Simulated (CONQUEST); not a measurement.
System: TaS₂, space group P6_3/mmc (No. 194).

Starting cell:
```yaml
crystal:
  lattice:
    - [3.33852, 0.00000, 0.00000]
    - [0.00000, 5.78249, 0.00000]
    - [0.00000, 0.00000, 12.55107]
  atoms:
    - { symbol: Ta, position: [0.00000, 0.00000, 0.25000] }
    - { symbol: Ta, position: [0.50000, 0.50000, 0.25000] }
    - { symbol: Ta, position: [0.00000, 0.00000, 0.75000] }
    - { symbol: Ta, position: [0.50000, 0.50000, 0.75000] }
    - { symbol: S, position: [0.00000, 0.66667, 0.62653] }
    - { symbol: S, position: [0.50000, 0.16667, 0.62653] }
    - { symbol: S, position: [0.00000, 0.33333, 0.12653] }
    - { symbol: S, position: [0.50000, 0.83333, 0.12653] }
    - { symbol: S, position: [0.00000, 0.33333, 0.37347] }
    - { symbol: S, position: [0.50000, 0.83333, 0.37347] }
    - { symbol: S, position: [0.00000, 0.66667, 0.87347] }
    - { symbol: S, position: [0.50000, 0.16667, 0.87347] }
```

How it was computed, with CONQUEST 1.3: DFT in numerical atomic orbitals with pseudopotentials, no spin polarisation; energies at scaled volumes of the given cell, shape and fractions fixed, counted from the fit's minimum, third-order Birch-Murnaghan fit. Level: PBE.

| setting | value |
| --- | --- |
| k mesh | 8×5×3 |
| occupations | Fermi–Dirac |
| smearing width | 0.05 eV |
| potentials | PseudoDojo NC PBE |
| program settings | basis DZ, grid points 32,60,120 |

Predict the energy and pressure against volume. The volume takes the values 18.98, 19.38, 19.79, 20.19, 20.60, 21.00, 21.40 Å³/atom.

A third-order Birch–Murnaghan fit gives V0 = 20.97 Å³/atom, B0 = 130 GPa and B′ = 4.1. The energy is 90.70 meV/atom at volume 18.98 Å³/atom and 3.43 meV/atom at 21.40 Å³/atom; the lowest computed point is at volume 21.00 Å³/atom (0.10 meV/atom), in a single well. The pressure falls from 15.95 GPa at volume 18.98 Å³/atom to −2.53 GPa at 21.40 Å³/atom, and changes sign near 20.98 Å³/atom.

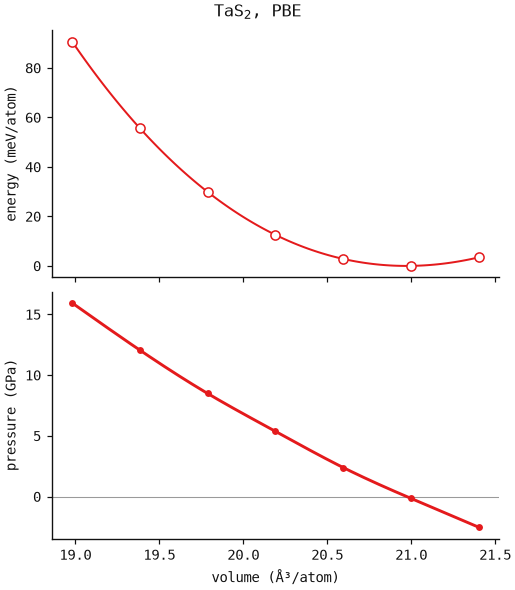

Caveats: small atomic basis; shape and atomic fractions are frozen while scaling, which makes layered, chain and framework solids too stiff.

Timing: the PBE equation of state behind this took 11 min of wall time on one thread of AMD EPYC 9R14 (Zen 4). The host was shared with other jobs, which can slow a run.
